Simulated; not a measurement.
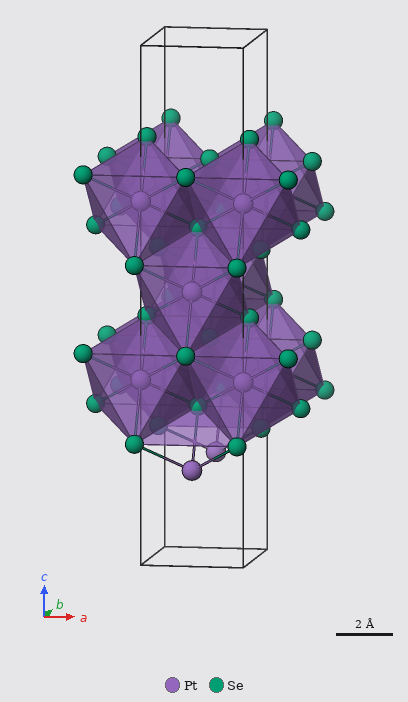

Figure 1. The structure (polyhedral view of the cell of the calculation, with the vacuum cut short, seen slightly off an axis; polyhedra are completed across the faces of the cell).

Single-point calculation, with input and output: PtSe2 (part 1 of 2)

- system: PtSe2 (slab, 12 atoms in the cell)
- method: DFT PBEsol, scalar-relativistic, plane waves, PAW, no spin polarisation

The structure derives from an entry of the Crystallography Open Database. It belongs to a series of runs on one base structure; here: (1 0 0) slab cut from the bulk. Figures and captions count atoms from 1; the log counts them from 0 in places.

## The program's output
```
Engine: dft, aarch64-unknown-linux-gnu
Pseudopotentials: kind: paw
Pseudopotential: Pt, paw, valence charge 18, recommended cutoff 420 eV (normal), Pt.paw
Pseudopotential: Se, paw, valence charge 16, recommended cutoff 420 eV (normal), Se.paw
Functional definition: PBEsol
  exchange = pbesol_x
  correlation = pbesol_c
Crystal: 12 atoms, lattice volume = 492.756 Å³
Basis set: ecut = 420 eV, 9631 PW (Γ), exchange–correlation on 54×72×384 points (8 copies of the dense FFT grid, shifted against one another)
Bands: 120, of which v1, the nominal top of the filled ones, is band 100 counted from 1 (99 counted from 0)
Symmetry: 2 space group operations
Space group: Pm (ITA 6), of the structure as read, at distance tolerance 7.9e-5 Å
k-points: 20 of 63 (time reversal used)
Non-local potential: Pt, projectors of the file, l = 0: 3, l = 1: 2, l = 2: 2, l = 3: 1
Non-local potential: Se, projectors of the file, l = 0: 2, l = 1: 2, l = 2: 3, l = 3: 1
PAW form: soft (Blöchl's): semilocal exchange-correlation on the pseudo side does not see the compensation charge
PAW frozen core: Pt, regenerated for the run's functional, and the local potential with it (the file was generated under x = pbe(κ = 0.804, μ = 0.2195149727645171), c = pbe(β = 0.06672455060314922))
PAW frozen core: Se, regenerated for the run's functional, and the local potential with it (the file was generated under x = pbe(κ = 0.804, μ = 0.2195149727645171), c = pbe(β = 0.06672455060314922))
PAW one-centre angular grid: Pt, 590 points (default); XC on 64 Gauss nodes
PAW one-centre angular grid: Se, 590 points (default); XC on 64 Gauss nodes
Initial density: superposition of atomic densities (neutral atoms: chi_scale 0, normalization atom), corrected by the library's trained network
Initial wavefunctions: pseudopotential atomic-orbital guess
Functional: x = pbesol(κ = 0.804, μ = 0.12345679012345678), c = pbesol(β = 0.046)
SCF iter   1: F=—  HF=-92929.723639 eV  |F-HF|=—  |Δ(HF+E_count)|=         —  Δρ=4.26e-3  dr2=1.19e0  ethr=1.77e-3  p=-0.092 e·Å  D=-3.36e-2 V/Å  ΔV_dip=0.91 eV  dr2_dipole=8.02e-1  V_vac-E_F(+/−)=5.39/4.48 eV  ⟨swp⟩=6.7  Hψ=9015  notcnv=0  defer=68
efield: sawtooth ramp at fractional position 0.9800 (placed from the atoms, in the widest stretch of the axis that holds none; the zero of the levels goes with the place), width 0.0400; the density the first Hamiltonian is built on has a dipole p = -0.092 e·Å; the dipole correction subtracts the counter field D = -3.36e-2 V/Å, which shifts the + side's vacuum level by +0.91 eV against the − side's; the planar-averaged density in the ramp window peaks in size at 2.9e-5 e/Å³
preconditioner: auto → LDOS  [metal: Δε(μ)=0.049 eV  Ē_g=9.189 eV  σ=0.100 eV  W_gap=0.27  n_scr=120 (ndim 8)  ℏωp=15.7 eV  f_vac=0.476  D(μ)=7.25/eV (n_scr^D=30)  β→1.0]
SCF iter   2: F=—  HF=-92929.700078 eV  |F-HF|=—  |Δ(HF+E_count)|=   2.36e-2  Δρ=2.21e-3  dr2=1.23e-1  ethr=5.93e-4  p=-0.130 e·Å  D=-4.77e-2 V/Å  ΔV_dip=1.28 eV  dr2_dipole=4.69e-2  V_vac-E_F(+/−)=5.68/4.40 eV  ⟨swp⟩=2.0  Hψ=2924  notcnv=0  defer=220
SCF iter   3: F=—  HF=-92929.688135 eV  |F-HF|=—  |Δ(HF+E_count)|=   1.19e-2  Δρ=6.02e-4  dr2=4.04e-3  ethr=6.14e-5  p=-0.126 e·Å  D=-4.61e-2 V/Å  ΔV_dip=1.24 eV  dr2_dipole=4.31e-4  V_vac-E_F(+/−)=5.64/4.40 eV  ⟨swp⟩=3.0  Hψ=4929  notcnv=0  defer=220
SCF iter   4: F=—  HF=-92929.687388 eV  |F-HF|=—  |Δ(HF+E_count)|=   7.48e-4  Δρ=1.55e-4  dr2=2.14e-4  ethr=2.02e-6  p=-0.128 e·Å  D=-4.70e-2 V/Å  ΔV_dip=1.27 eV  dr2_dipole=2.35e-5  V_vac-E_F(+/−)=5.66/4.39 eV  ⟨swp⟩=2.0  Hψ=3962  notcnv=0  defer=220
SCF iter   5: F=—  HF=-92929.687474 eV  |F-HF|=—  |Δ(HF+E_count)|=   8.56e-5  Δρ=7.53e-5  dr2=7.23e-5  ethr=1.07e-7  p=-0.129 e·Å  D=-4.73e-2 V/Å  ΔV_dip=1.28 eV  dr2_dipole=9.73e-6  V_vac-E_F(+/−)=5.66/4.39 eV  ⟨swp⟩=2.7  Hψ=3029  notcnv=0  defer=220
SCF iter   6: F=—  HF=-92929.687431 eV  |F-HF|=—  |Δ(HF+E_count)|=   4.27e-5  Δρ=1.98e-5  dr2=5.34e-6  ethr=3.62e-8  p=-0.129 e·Å  D=-4.75e-2 V/Å  ΔV_dip=1.28 eV  dr2_dipole=1.18e-6  V_vac-E_F(+/−)=5.67/4.38 eV  ⟨swp⟩=2.0  Hψ=2918  notcnv=0  defer=220
SCF iter   7: F=—  HF=-92929.687431 eV  |F-HF|=—  |Δ(HF+E_count)|=   3.84e-7  Δρ=9.00e-6  dr2=6.51e-7  ethr=2.67e-9  p=-0.130 e·Å  D=-4.76e-2 V/Å  ΔV_dip=1.28 eV  dr2_dipole=1.11e-8  V_vac-E_F(+/−)=5.67/4.38 eV  ⟨swp⟩=2.0  Hψ=3003  notcnv=0  defer=220
SCF iter   8: F=—  HF=-92929.687431 eV  |F-HF|=—  |Δ(HF+E_count)|=   2.53e-7  Δρ=3.55e-6  dr2=1.60e-7  ethr=5.00e-11  p=-0.130 e·Å  D=-4.76e-2 V/Å  ΔV_dip=1.28 eV  dr2_dipole=1.87e-8  V_vac-E_F(+/−)=5.67/4.38 eV  ⟨swp⟩=21.0  Hψ=22770  notcnv=0
SCF iter   9: F=-92929.687432 eV  HF=-92929.687431 eV  |F-HF|=1.19e-7  |Δ(HF+E_count)|=   2.33e-8  Δρ=1.51e-6  dr2=2.72e-8  ethr=5.00e-11  p=-0.130 e·Å  D=-4.76e-2 V/Å  ΔV_dip=1.28 eV  dr2_dipole=2.48e-9  V_vac-E_F(+/−)=5.67/4.38 eV  ⟨swp⟩=11.0  Hψ=15583  notcnv=0
SCF 1 converged in 9 iterations: F = -92929.687432 eV  dr2 = 2.72e-8
  greatest PAW one-centre occupation: 1.000 electrons in one spin orbital (limit 2), on the Pt atom at site 3 (counted from 0), in its partial waves of l = 0
```

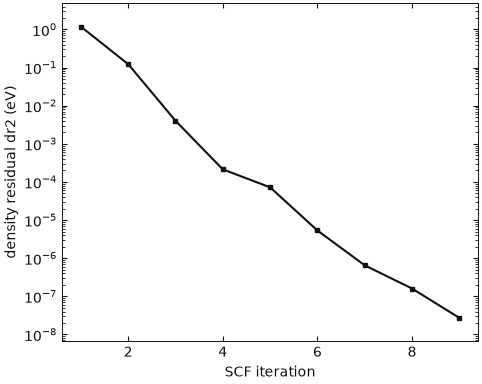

Figure 2. Convergence of the self-consistent field: density residual dr2 against the SCF iteration. The residual falls at every step.

```
WARN: The input density's exchange-correlation potential varies sharply where the density is thin. Do not read a vacuum level from v_tot or v_xc, or from such a field of the output density. On a cell that repeats whose density bears no net charge and no dipole along the vacuum's axis use v_es (v_loc + v_h of the components); under efield.dipole_correction with no amplitude use v_es + v_field, which holds any external_charges[].barrier, or the levels of the report's work_function block, which leave it out; under a non-zero efield.amplitude the vacuum is tilted and has no level; on a cell that repeats and bears such a dipole with no correction it is tilted too, and efield.dipole_correction with no amplitude gives each side of its ramp a level where efield: is served; in a cell that repeats whose density bears a net charge (total_charge, or a fill off its count) it is curved and has none; of a slab under crystal.periodic whose density bears no net charge use v_es, which has a level on each side, short of where the two are joined; of another it falls or rises all the way out and has none; of a slab beside external_charges read slab_vacuum_level instead, which it has where they leave it neutral. The grid or the basis barely resolves most such structure, and the values can differ between equally converged runs; as a rule a tighter scf.convergence.dr2_threshold does not remove it. Where the density itself ripples (under the LDA too) a higher basis.ecutwfc lessens it. The files hold the spikes' plane waves up to the density's cutoff. Files: v_tot and the like, and their columns of v_z.tsv (output.write_potential); v_xc and the like, and their columns of v_comp_z.tsv (output.write_potential_components); where files of the output density stand in their place, no point of their own thin density is over the threshold below, and this is of outcome.potential() and, of a run that writes arrays (npy), the arrays of these names. Measured: with its Gaussian average of σ = 0.25 Å subtracted twice, the exchange-correlation potential is over 0.1 eV at 681 of the grid points where the equally averaged density (valence and model cores) is under 1e-3 e/Å³, and 0.172 eV at the most among them, at an averaged density of 4.0e-7 e/Å³. See output.write_potential in the manual, Limitations
SCF converged after 9 iterations
Free energy (F): -92929.687432 eV
Harris-Foulkes:  -92929.687431 eV  (|F-HF|=1.19e-7)
Internal energy: -92929.651447 eV  (E = F + TS)
E sigma→0 (E₀):  -92929.669439 eV
Entropy (-TS):   -0.035985 eV (-2.999 meV/atom)
Fermi energy:    3.773980 eV
Dipole field:    D = -0.047613 V/Å  (p = -0.129658 e·Å, saw-weighted, corrected)
Work function:   Φ+ = 5.6667 eV   Φ− = 4.3839 eV
Levels:          The Fermi level and band energies are counted from a zero that moves with the ramp; work functions are not
--- Per-component energies (eV) ---
  E_band       = -5651.579077
  E_kinetic    = 3488.803964
  E_local      = -263238.150657  (includes V_loc(G=0)·N_el)
  E_nonlocal   = -3916.629176
  E_hartree    = 129719.896818
  E_xc         = -1860.648403
  E_vxc        = -1984.704079  (∫ρ·V_xc dr)
  E_paw        = -52217.689683  (= ΣΔE_a)
  E_vpaw       = 559.741441  (= ΣTr[D̂ρ^β])
  E_aug_tail   = -0.004052  (compensation charges beyond the density's cutoff)
  E_efield     = 0.003087  (sawtooth field / dipole correction)
  E_vefield    = -0.407351  (∫n·V_field dr)
  E_ewald      = 95085.551128
  E_core_change = 9.215528  (= ΣΔE_core)
  E_smearing   = -0.035985  (= −TS)
  E_closure    = 0.000000  (closes the sum)
  Σ components = -92929.687432   (vs F -92929.687432, Δ=0.00e0)
--- Forces (eV/Å), atoms counted from 1 ---
  atom   1  Pt     0.00000000    -1.00990790     1.99947205
  atom   2  Se    -0.00000000     0.83592070    -1.24770202
  atom   3  Se     0.00000000     0.31441485    -0.28247834
  atom   4  Pt    -0.00000000     0.03150820    -0.33346558
  atom   5  Se    -0.00000000    -0.22991656    -0.31738307
  atom   6  Se    -0.00000000    -0.05345830     0.02978702
  atom   7  Pt     0.00000000     0.01726897     0.07972829
  atom   8  Se     0.00000000     0.09326026     0.14777358
  atom   9  Se     0.00000000     0.18773190     0.35858185
  atom  10  Pt     0.00000000     0.17159809     0.32670577
  atom  11  Se     0.00000000    -0.22542081     0.37410195
  atom  12  Se    -0.00000000    -0.13302411    -1.13506438
  max |Σ_I F_I| component: 5.71e-5 eV/Å
--- Stress (GPa, compression-positive) ---
       -1.963377      -0.000000      -0.000000
       -0.000000      -1.346680       0.161522
       -0.000000       0.161521      -1.890796
  P = ⅓ Tr σ = -1.7336 GPa (-17.336 kbar)
--- Band table (eV; the first three rows and the last of 20) ---
  k-point 0: bands = ["-95.6118", "-95.4224", "-95.2056", "-94.1019", "-49.8408", "-49.8303", "-49.7141", "-49.6565", "-49.6392", "-49.5333", "-49.4332", "-49.4220", "-49.2992", "-48.3852", "-48.3536", "-48.2743", "-45.0273", "-45.0148", "-45.0090", "-44.9645", "-44.9626", "-44.9502", "-44.9394", "-44.9387", "-44.9139", "-44.9117", "-44.7712", "-44.7695", "-44.7609", "-44.7480", "-44.7456", "-44.7359", "-44.7289", "-44.7232", "-44.7083", "-44.7055", "-44.6468", "-44.6399", "-44.6327", "-44.6324", "-44.6304", "-44.6157", "-44.6123", "-44.6120", "-44.6103", "-44.6081", "-44.2797", "-44.2789", "-44.1890", "-44.1612", "-44.1394", "-43.8026", "-43.8008", "-43.7157", "-43.7153", "-43.6874", "-11.6751", "-11.1679", "-10.5406", "-9.8138", "-9.4156", "-9.0917", "-8.8444", "-7.8945", "-3.0813", "-2.8829", "-2.4697", "-2.3269", "-2.2568", "-1.9757", "-1.8640", "-1.6854", "-1.5909", "-1.4185", "-0.9118", "-0.8338", "-0.6956", "-0.2508", "-0.1233", "0.0850", "0.1180", "0.2013", "0.4512", "0.6166", "0.8156", "0.8215", "1.1086", "1.1422", "1.4109", "1.4818", "1.6076", "2.0051", "2.0083", "2.2391", "2.4139", "2.6136", "2.8382", "3.2259", "4.0748", "4.2034", "4.3683", "4.7169", "4.7444", "4.9659", "5.3521", "5.4585", "5.7196", "5.9757", "6.4002", "7.6315", "8.1408", "8.4422", "8.6656", "8.7768", "9.1428", "9.3477", "9.4681", "10.0500", "10.1809", "10.5756"]
```

Run time: the PBEsol single point behind this (12 atoms in its input) took 3.9 min of wall time on one thread of Arm Neoverse V2, with a peak memory of 1.2 GiB. The command was `dft run input.yaml --threads 1 --pin off --max-ram 2560MiB --backend cpu --events-out ev --progress --plain --runs-dir out`. The host was shared, so the time is rough. The program was a development build.
